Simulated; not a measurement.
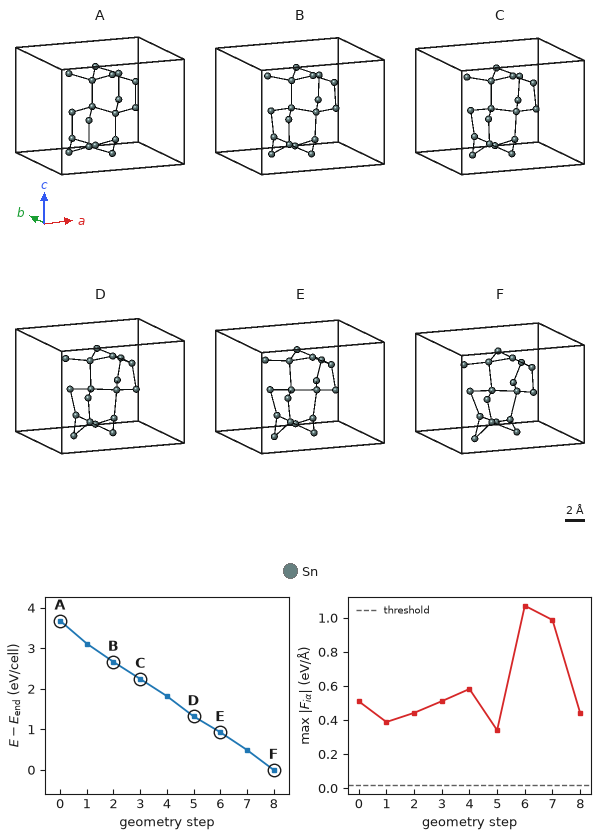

Frames of a relaxation of a wire of composition Sn, marked on the history of the run. The picture is a ball-and-stick view of the cell of the calculation, with the vacuum cut short, seen slightly off an axis.

Case: wire along [1 1 1], 18 atoms a period.

Level of theory: DFT PBE, scalar-relativistic, plane waves, PAW. Settings: plane-wave cutoff 420 eV; k-point mesh 1 × 1 × 5; occupations gaussian; smearing width 0.05 eV; collinear spin; cell relaxed at fixed a, b, alpha, beta, gamma; force threshold 0.02 eV/Å; at most 45 steps.

What happens along the run?

The run was cut off at its time limit before the relaxation converged, so the last structure is only a point on the way. Over 8 geometry steps the energy falls by 3.684 eV per cell of the calculation. The largest force component goes from 0.51 to 0.44 eV/Å. The largest move relative to the centre of the atoms is that of a Sn atom, 1.06 Å. Along the periodic axis the drawn cell goes c 11.526 → 10.771 Å (−6.6 %). Some distances before and after: Sn–Sn 4.706 → 2.929 Å, Sn–Sn 4.706 → 2.964 Å, Sn–Sn 2.882 → 3.178 Å, Sn–Sn 2.882 → 3.004 Å. New near contacts form, among them: Sn–Sn (4.71 → 2.93 Å). Bond angles that change, for instance: Sn–Sn–Sn 109.5° → 62.6°, Sn–Sn–Sn 109.5° → 68.1°, Sn–Sn–Sn 109.5° → 69.3°. The program noted that the starting moments weren't kept. Cost: 63 min on 4 threads of Intel(R) Xeon(R) Processor @ 2.50GHz (Skylake/Cascade Lake), with other jobs on the host, peak memory 7.3 GiB. From step 0 to 2: a Sn atom moves most (0.39 Å), energy −1.017 eV per cell of the calculation. From step 2 to 3: Sn atoms move most (0.20 Å), energy −0.421 eV per cell of the calculation. From step 3 to 5: Sn atoms move most (0.39 Å), energy −0.923 eV per cell of the calculation. From step 5 to 6: Sn atoms move most (0.19 Å), energy −0.392 eV per cell of the calculation. From step 6 to 8: Sn atoms move most (0.36 Å), energy −0.931 eV per cell of the calculation.

| step | E − E(0), meV/atom | largest force component, eV/Å |
| --- | --- | --- |
| 0 | 0.00 | 0.5107 |
| 1 | -31.38 | 0.3890 |
| 2 | -56.48 | 0.4426 |
| 3 | -79.84 | 0.5112 |
| 4 | -103.39 | 0.5828 |
| 5 | -131.15 | 0.3408 |
| 6 | -152.94 | 1.0716 |
| 7 | -177.22 | 0.9878 |
| 8 | -204.67 | 0.4420 |
